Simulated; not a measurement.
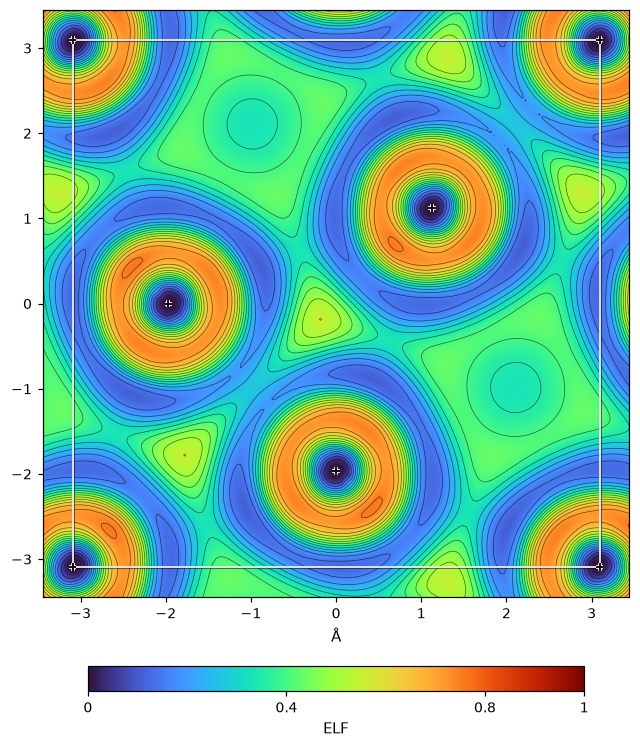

The ELF on a plane through atoms (crosses mark nuclei in the plane).

All numbers below come from an electronic-structure code, DFT r2SCAN, scalar-relativistic, plane waves, PAW.

Candidates:
A. O, a = 3.43 Å, b = 3.43 Å, c = 11.47 Å, α = 90.00°, β = 90.00°, γ = 120.00°. Space group R-3m; spin-polarised.
B. Ta2Ni, a = 6.19 Å, b = 6.19 Å, c = 4.84 Å, α = 90.00°, β = 90.00°, γ = 90.00°. Space group I4/mcm; computed without spin polarisation.

> Which system is this?

Candidate B: Ta2Ni on the (001) plane of the conventional cell, which holds Ta. Ta–Ta (2.78 Å): the ELF is about 0.25 at the midpoint: no localised pair shows between them.

Timing: of two timed runs behind this (r2SCAN cell relaxation), the shorter needed 2.7 min of wall time and the longer 9.2 min, on one thread of Arm Neoverse V1 or Arm Neoverse V2. Shared hosts; development build.
